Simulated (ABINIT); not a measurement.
## Dielectric calculation of C (part 2 of 2)

The same run, continued: C (Fd-3m, 2 atoms in the cell); Kohn-Sham DFT of a periodic cell, PBE, PseudoDojo NC SR PBE v0.4.1 standard, no spin polarisation (ABINIT 10.8.3); cutoff 843.55 eV, 6×6×6 k-mesh, fixed occupations. The structure derives from an entry of the Crystallography Open Database.

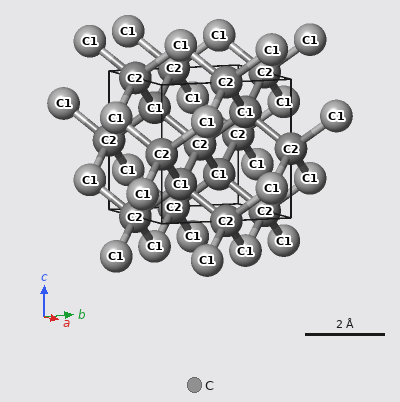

The structure (ball-and-stick view of the cell 4 times as large as that of the calculation, set on its symmetry axes, seen slightly off an axis; neighbours outside the cell are drawn fainter; atoms are numbered from 1 in the order of the input). An atom can appear more than once, as a periodic image.

Output, continued:
```
--------------------------------------------------------------------------------

--------------------------------------------------------------------------------

 Initialisation of the first-order wave-functions :
  ireadwf=   0

--- !BeginCycle
iteration_state: {dtset: 2, }
solver: {iscf: -3, nstep: 80, nline: 4, wfoptalg: 0, }
tolerances: {tolwfr: 1.00E-18, }
...

     iter   2DEtotal(Ha)        deltaE(Ha) residm    vres2
-ETOT  1  -21.085183815783     -2.109E+01 1.721E+00 0.000E+00
 ETOT  2  -21.136601758369     -5.142E-02 6.115E-03 0.000E+00
 ETOT  3  -21.136948133490     -3.464E-04 2.848E-04 0.000E+00
 ETOT  4  -21.136952486426     -4.353E-06 2.053E-06 0.000E+00
 ETOT  5  -21.136952559835     -7.341E-08 1.182E-07 0.000E+00
 ETOT  6  -21.136952561258     -1.423E-09 1.142E-09 0.000E+00
 ETOT  7  -21.136952561288     -2.972E-11 5.705E-11 0.000E+00
 ETOT  8  -21.136952561288     -6.182E-13 7.182E-13 0.000E+00
 ETOT  9  -21.136952561288     -1.776E-14 2.815E-14 0.000E+00
 ETOT 10  -21.136952561288     -3.553E-15 4.432E-16 0.000E+00
 ETOT 11  -21.136952561288      0.000E+00 1.547E-17 0.000E+00
 ETOT 12  -21.136952561288      0.000E+00 9.968E-19 0.000E+00

 At SCF step   12   max residual=  9.97E-19 < tolwfr=  1.00E-18 =>converged.
================================================================================

 ----iterations are completed or convergence reached----

 Mean square residual over all n,k,spin=   52.354E-20; max=  99.677E-20
 dfpt_looppert : ek2=    4.1711934841E+01
          f-sum rule ratio=    9.9995119557E-01
 Expectation of eigenvalue derivatives (hartree) for nkpt= 432  k points:
  (in case of degenerate eigenvalues, averaged derivative)
 kpt#   1, nband=  4, wtk=  0.00231, kpt= -0.0833 -0.1667  0.0000 (reduced coord)
  -0.05633   -0.32283    0.36921    0.34602
 prteigrs : prtvol=0 or 1, do not print more k-points.

 2DEtotal=   -0.2113695256E+02 Ha. Also 2DEtotal=   -0.575165780208E+03 eV
    (  non-var. 2DEtotal :   -2.1136952560E+01 Ha)

--------------------------------------------------------------------------------
 Perturbation wavevector (in red.coord.)   0.000000  0.000000  0.000000
 Perturbation : derivative vs k along direction   2
 The set of symmetries contains only one element for this perturbation.
 symkpt : not enough symmetry to change the number of k points.

--------------------------------------------------------------------------------

--------------------------------------------------------------------------------

 Initialisation of the first-order wave-functions :
  ireadwf=   0

--- !BeginCycle
iteration_state: {dtset: 2, }
solver: {iscf: -3, nstep: 80, nline: 4, wfoptalg: 0, }
tolerances: {tolwfr: 1.00E-18, }
...

     iter   2DEtotal(Ha)        deltaE(Ha) residm    vres2
-ETOT  1  -21.085183815541     -2.109E+01 1.721E+00 0.000E+00
 ETOT  2  -21.136601758128     -5.142E-02 6.115E-03 0.000E+00
 ETOT  3  -21.136948133249     -3.464E-04 2.848E-04 0.000E+00
 ETOT  4  -21.136952486185     -4.353E-06 2.053E-06 0.000E+00
 ETOT  5  -21.136952559594     -7.341E-08 1.182E-07 0.000E+00
 ETOT  6  -21.136952561017     -1.423E-09 1.142E-09 0.000E+00
 ETOT  7  -21.136952561046     -2.968E-11 5.705E-11 0.000E+00
 ETOT  8  -21.136952561047     -6.253E-13 7.182E-13 0.000E+00
 ETOT  9  -21.136952561047     -2.842E-14 2.815E-14 0.000E+00
 ETOT 10  -21.136952561047      1.066E-14 4.432E-16 0.000E+00
 ETOT 11  -21.136952561047     -1.066E-14 1.547E-17 0.000E+00
 ETOT 12  -21.136952561047      7.105E-15 9.925E-19 0.000E+00

 At SCF step   12   max residual=  9.93E-19 < tolwfr=  1.00E-18 =>converged.
================================================================================

 ----iterations are completed or convergence reached----

 Mean square residual over all n,k,spin=   52.243E-20; max=  99.254E-20
 dfpt_looppert : ek2=    4.1711934841E+01
          f-sum rule ratio=    9.9995119555E-01
 Expectation of eigenvalue derivatives (hartree) for nkpt= 432  k points:
  (in case of degenerate eigenvalues, averaged derivative)
 kpt#   1, nband=  4, wtk=  0.00231, kpt= -0.0833 -0.1667  0.0000 (reduced coord)
  -0.28081    1.11236    0.35146    0.22830
 prteigrs : prtvol=0 or 1, do not print more k-points.

 2DEtotal=   -0.2113695256E+02 Ha. Also 2DEtotal=   -0.575165780202E+03 eV
    (  non-var. 2DEtotal :   -2.1136952560E+01 Ha)

--------------------------------------------------------------------------------
 Perturbation wavevector (in red.coord.)   0.000000  0.000000  0.000000
 Perturbation : derivative vs k along direction   3
 The set of symmetries contains only one element for this perturbation.
 symkpt : not enough symmetry to change the number of k points.

--------------------------------------------------------------------------------

--------------------------------------------------------------------------------

 Initialisation of the first-order wave-functions :
  ireadwf=   0

--- !BeginCycle
iteration_state: {dtset: 2, }
solver: {iscf: -3, nstep: 80, nline: 4, wfoptalg: 0, }
tolerances: {tolwfr: 1.00E-18, }
...

     iter   2DEtotal(Ha)        deltaE(Ha) residm    vres2
-ETOT  1  -21.085183815299     -2.109E+01 1.721E+00 0.000E+00
 ETOT  2  -21.136601757887     -5.142E-02 6.115E-03 0.000E+00
 ETOT  3  -21.136948133008     -3.464E-04 2.848E-04 0.000E+00
 ETOT  4  -21.136952485944     -4.353E-06 2.053E-06 0.000E+00
 ETOT  5  -21.136952559352     -7.341E-08 1.182E-07 0.000E+00
 ETOT  6  -21.136952560776     -1.423E-09 1.142E-09 0.000E+00
 ETOT  7  -21.136952560805     -2.966E-11 5.705E-11 0.000E+00
 ETOT  8  -21.136952560806     -6.466E-13 7.182E-13 0.000E+00
 ETOT  9  -21.136952560806     -1.066E-14 2.815E-14 0.000E+00
 ETOT 10  -21.136952560806     -1.421E-14 4.432E-16 0.000E+00
 ETOT 11  -21.136952560806      3.553E-15 1.547E-17 0.000E+00
 ETOT 12  -21.136952560806     -7.105E-15 9.925E-19 0.000E+00

 At SCF step   12   max residual=  9.93E-19 < tolwfr=  1.00E-18 =>converged.
================================================================================

 ----iterations are completed or convergence reached----

 Mean square residual over all n,k,spin=   52.248E-20; max=  99.254E-20
 dfpt_looppert : ek2=    4.1711934841E+01
          f-sum rule ratio=    9.9995119554E-01
 Expectation of eigenvalue derivatives (hartree) for nkpt= 432  k points:
  (in case of degenerate eigenvalues, averaged derivative)
 kpt#   1, nband=  4, wtk=  0.00231, kpt= -0.0833 -0.1667  0.0000 (reduced coord)
   0.16857   -0.39476   -0.36033   -0.28716
 prteigrs : prtvol=0 or 1, do not print more k-points.

 2DEtotal=   -0.2113695256E+02 Ha. Also 2DEtotal=   -0.575165780195E+03 eV
    (  non-var. 2DEtotal :   -2.1136952559E+01 Ha)
================================================================================

 ---- first-order wavefunction calculations are completed ----

 Total localisation tensor (bohr^2) in cartesian coordinates
  WARNING : still subject to testing - especially symmetries.
      direction              matrix element
   alpha     beta       real part   imaginary part
     1        1       1.2841870796    0.0000000000
     1        2       0.6420935398    0.0000000000
     1        3       0.6420935398    0.0000000000
     2        1       0.6420935398    0.0000000000
     2        2       1.2841870796    0.0000000000
     2        3       0.6420935398    0.0000000000
     3        1       0.6420935398    0.0000000000
     3        2       0.6420935398    0.0000000000
     3        3       1.2841870796    0.0000000000

 respfn : d/dk was computed, but no 2DTE, so no DDB output.

================================================================================
== DATASET  3 ==================================================================

--- !DatasetInfo
iteration_state: {dtset: 3, }
dimensions: {natom: 2, nkpt: 432, mband: 4, nsppol: 1, nspinor: 1, nspden: 1, mpw: 639, }
cutoff_energies: {ecut:  31.0, pawecutdg:  -1.0, }
electrons: {nelect:   8.00000000E+00, charge:   0.00000000E+00, occopt:   1.00000000E+00, tsmear:   1.00000000E-02, }
meta: {optdriver: 1, rfelfd: 3, }
...

 mkfilename : getwfk/=0, take file _WFK from output of DATASET   1.

 mkfilename : getddk/=0, take file _1WF from output of DATASET   2.

 Exchange-correlation functional for the present dataset will be:
  GGA: Perdew-Burke-Ernzerhof functional - ixc=11
  J.P.Perdew, K.Burke, M.Ernzerhof, PRL 77, 3865 (1996)

 Real(R)+Recip(G) space primitive vectors, cartesian coordinates (Bohr,Bohr^-1):
 R(1)=  0.0000000  3.3700809  3.3700809  G(1)= -0.1483644  0.1483644  0.1483644
 R(2)=  3.3700809  0.0000000  3.3700809  G(2)=  0.1483644 -0.1483644  0.1483644
 R(3)=  3.3700809  3.3700809  0.0000000  G(3)=  0.1483644  0.1483644 -0.1483644
 Unit cell volume ucvol=  7.6551017E+01 bohr^3
 Angles (23,13,12)=  6.00000000E+01  6.00000000E+01  6.00000000E+01 degrees
 setup1 : take into account q-point for computing boxcut.

 getcut: wavevector=  0.0000  0.0000  0.0000  ngfft=  24  24  24
         ecut(hartree)=     31.000   => boxcut(ratio)=   2.00914
--------------------------------------------------------------------------------

 ==>  initialize data related to q vector <==

 The list of irreducible perturbations for this q vector is:
    1)    idir= 1    ipert=   4

================================================================================

 The perturbation idir=   2  ipert=   4 is
 symmetric of a previously calculated perturbation.
 So, its SCF calculation is not needed.

 The perturbation idir=   3  ipert=   4 is
 symmetric of a previously calculated perturbation.
 So, its SCF calculation is not needed.

--------------------------------------------------------------------------------
 Perturbation wavevector (in red.coord.)   0.000000  0.000000  0.000000
 Perturbation : homogeneous electric field along direction   1
 The set of symmetries contains only one element for this perturbation.
 symkpt : not enough symmetry to change the number of k points.

--------------------------------------------------------------------------------

--------------------------------------------------------------------------------

 Initialisation of the first-order wave-functions :
  ireadwf=   0

--- !BeginCycle
iteration_state: {dtset: 3, }
solver: {iscf: 7, nstep: 80, nline: 4, wfoptalg: 0, }
tolerances: {tolvrs: 1.00E-09, }
...

     iter   2DEtotal(Ha)        deltaE(Ha) residm    vres2
-ETOT  1  -75.240954614622     -7.524E+01 1.719E+01 8.141E+02
 ETOT  2  -75.711901588984     -4.709E-01 2.635E-02 5.214E+00
 ETOT  3  -75.714486591600     -2.585E-03 5.601E-04 1.883E+00
 ETOT  4  -75.716096411133     -1.610E-03 2.788E-05 2.083E-01
 ETOT  5  -75.716295934199     -1.995E-04 2.866E-06 5.466E-04
 ETOT  6  -75.716296219858     -2.857E-07 9.559E-09 4.971E-07
 ETOT  7  -75.716296220593     -7.345E-10 2.519E-10 2.547E-08
 ETOT  8  -75.716296220616     -2.325E-11 2.351E-12 9.086E-11

 At SCF step    8       vres2   =  9.09E-11 < tolvrs=  1.00E-09 =>converged.
-open ddk wf file :runo_DS2_1WF7
-open ddk wf file :runo_DS2_1WF8
-open ddk wf file :runo_DS2_1WF9
================================================================================

 ----iterations are completed or convergence reached----

 Mean square residual over all n,k,spin=   50.397E-15; max=  23.514E-13

 2DEtotal=   -0.7571629622E+02 Ha. Also 2DEtotal=   -0.206034538157E+04 eV
    (  non-var. 2DEtotal :   -7.5716295984E+01 Ha)
================================================================================

 ---- first-order wavefunction calculations are completed ----

 ==> Compute Derivative Database <==
 The violation of the charge neutrality conditions
 by the effective charges is as follows :
    atom        electric field
 displacement     direction
       1               1        0.000391        0.000000
       1               2       -0.000000        0.000000
       1               3       -0.000000        0.000000
       2               1       -0.000000        0.000000
       2               2        0.000391        0.000000
       2               3        0.000000        0.000000
       3               1        0.000000        0.000000
       3               2        0.000000        0.000000
       3               3        0.000391        0.000000

 Effective charge tensors after
 imposition of the charge neutrality (if requested by user),
 and eventual restriction to some part :
   atom    displacement
         1         1    0.000000E+00    0.000000E+00    0.000000E+00
         1         2    0.000000E+00    0.000000E+00    0.000000E+00
         1         3    0.000000E+00    0.000000E+00    0.000000E+00
         2         1    0.000000E+00    0.000000E+00    0.000000E+00
         2         2    0.000000E+00    0.000000E+00    0.000000E+00
         2         3    0.000000E+00    0.000000E+00    0.000000E+00
 Now, the imaginary part of the dynamical matrix is zeroed

  Dielectric tensor, in cartesian coordinates,
     j1       j2             matrix element
  dir pert dir pert     real part    imaginary part

   1    4   1    4         5.7676888523        -0.0000000000

   2    4   2    4         5.7676888523        -0.0000000000

   3    4   3    4         5.7676888523        -0.0000000000

  Effective charges, in cartesian coordinates,
  (from electric field response)
   if specified in the inputs, charge neutrality has been imposed
     j1       j2             matrix element
  dir pert dir pert     real part    imaginary part

== END DATASET(S) ==============================================================
================================================================================

 -outvars: echo values of variables after computation  --------
            acell      4.7660140852E+00  4.7660140852E+00  4.7660140852E+00 Bohr
           etotal1    -1.2035002155E+01
           etotal2    -2.1136952561E+01
           etotal3    -7.5716296221E+01
            fcart1    -3.9949267093E-29  1.9974633546E-29  0.0000000000E+00
                       3.9949267093E-29 -1.9974633546E-29  0.0000000000E+00
            fcart3     0.0000000000E+00  0.0000000000E+00  0.0000000000E+00
                       0.0000000000E+00  0.0000000000E+00  0.0000000000E+00
            rprim      0.0000000000E+00  7.0710678120E-01  7.0710678120E-01
                       7.0710678120E-01  0.0000000000E+00  7.0710678120E-01
                       7.0710678120E-01  7.0710678120E-01  0.0000000000E+00
           strten1     1.3809090474E-04  1.3809090474E-04  1.3809090474E-04
                       0.0000000000E+00  0.0000000000E+00  0.0000000000E+00
           strten3     0.0000000000E+00  0.0000000000E+00  0.0000000000E+00
                       0.0000000000E+00  0.0000000000E+00  0.0000000000E+00
           xangst      2.6750549982E+00  2.6750549982E+00  2.6750549982E+00
                       1.7833699988E+00  1.7833699988E+00  1.7833699988E+00
             xred      7.5000000000E-01  7.5000000000E-01  7.5000000000E-01
                       5.0000000000E-01  5.0000000000E-01  5.0000000000E-01
 Calculation completed.
```

File anaddb.abo:
```
.Version 10.8.3 of ANADDB
================================================================================

 -outvars_anaddb: echo values of input variables ----------------------

 Flags :
     dieflag         2
 Miscellaneous information :
         asr         1

================================================================================

 read the DDB information and perform some checks

  ==== Info on the Cryst% object ====
 Real(R)+Recip(G) space primitive vectors, cartesian coordinates (Bohr,Bohr^-1):
 R(1)=  0.0000000  3.3700809  3.3700809  G(1)= -0.1483644  0.1483644  0.1483644
 R(2)=  3.3700809  0.0000000  3.3700809  G(2)=  0.1483644 -0.1483644  0.1483644
 R(3)=  3.3700809  3.3700809  0.0000000  G(3)=  0.1483644  0.1483644 -0.1483644
 Unit cell volume ucvol=  7.6551017E+01 bohr^3
 Angles (23,13,12)=  6.00000000E+01  6.00000000E+01  6.00000000E+01 degrees
 Time-reversal symmetry is present
 Reduced atomic positions [iatom, xred, symbol]:
    1)    0.7500000  0.7500000  0.7500000   C
    2)    0.5000000  0.5000000  0.5000000   C

 DDB file with 3 blocks has been read.

================================================================================

 Dielectric Tensor and Effective Charges

 anaddb : Zero the imaginary part of the Dynamical Matrix at Gamma,
   and impose the ASR on the effective charges

 The violation of the charge neutrality conditions
 by the effective charges is as follows :
    atom        electric field
 displacement     direction
       1               1        0.000391        0.000000
       1               2        0.000000        0.000000
       1               3        0.000000        0.000000
       2               1        0.000000        0.000000
       2               2        0.000391        0.000000
       2               3       -0.000000        0.000000
       3               1       -0.000000        0.000000
       3               2       -0.000000        0.000000
       3               3        0.000391        0.000000

 Effective charge tensors after
 imposition of the charge neutrality (if requested by user),
 and eventual restriction to some part :
   atom    displacement
         1         1    0.000000E+00    0.000000E+00    0.000000E+00
         1         2    0.000000E+00    0.000000E+00    0.000000E+00
         1         3    0.000000E+00    0.000000E+00    0.000000E+00
         2         1    0.000000E+00    0.000000E+00    0.000000E+00
         2         2    0.000000E+00    0.000000E+00    0.000000E+00
         2         3    0.000000E+00    0.000000E+00    0.000000E+00
 Now, the imaginary part of the dynamical matrix is zeroed

================================================================================

 anaddb : the run completed successfully.
```

The run was set up as follows.

Input:
```
ndtset 3

pp_dirpath "./"
pseudos "C.upf"

acell 4.7660140852 4.7660140852 4.7660140852
rprim
     0.0000000000     0.7071067812     0.7071067812
     0.7071067812     0.0000000000     0.7071067812
     0.7071067812     0.7071067812     0.0000000000
ntypat 1
znucl 6
natom 2
typat 1 1
xred
            3/4            3/4            3/4
            1/2            1/2            1/2

ecut 31.0

ngkpt 6 6 6
nshiftk 4
shiftk
     0.5000000000     0.5000000000     0.5000000000
     0.5000000000     0.0000000000     0.0000000000
     0.0000000000     0.5000000000     0.0000000000
     0.0000000000     0.0000000000     0.5000000000

ixc 11

nband 4
occopt 1

nstep 80
diemac 6.0

prteig 0
prtebands 0
prtwf 0
prtden 0
prtpot 0

kptopt1 1
tolvrs1 1.0e-15
prtwf1 1

iscf2 -3
rfelfd2 2
rfdir2 1 1 1
getwfk2 1
kptopt2 2
nqpt2 1
qpt2 0.0 0.0 0.0
tolwfr2 1.0e-18
prtwf2 1

rfelfd3 3
rfdir3 1 1 1
getwfk3 1
getddk3 2
kptopt3 2
nqpt3 1
qpt3 0.0 0.0 0.0
tolvrs3 1.0e-9
```

File mrgddb.in:
```
merged_DDB
C
2
runo_DS1_DDB
runo_DS3_DDB
```

File anaddb.abi:
```
ddb_filepath "merged_DDB"
output_file "anaddb.abo"
outdata_prefix "ana"
asr 1
chneut 1
dipdip 1
dieflag 2
enunit 0
```

Launch command:
```bash
mpirun --bind-to none -np 4 abinit run.abi > log 2>&1
mrgddb < mrgddb.in > mrgddb.log 2>&1
anaddb anaddb.abi > anaddb.log 2>&1
```

Key numbers:

```csv
quantity,value
outcome,converged
space group (tolerance 0.01 Å),Fd-3m (227)
electrons treated,8
free energy,−327.4891 eV
Fermi energy,9.979 eV
pressure,−4.06 GPa
largest force (length of the vector),under 0.001 eV/Å
"ε∞ (xx, yy, zz)","5.77, 5.77, 5.77"
Born charges (mean of the diagonal),"C1, C2 (0.00 e)"
hardware,"4 threads of Arm Neoverse V1, 24 GiB of memory available, shared host"
```

Points of doubt noted for this run: cutoff too low for stress. The k-point mesh may be coarse for a cell of this size, so the results may not be converged.
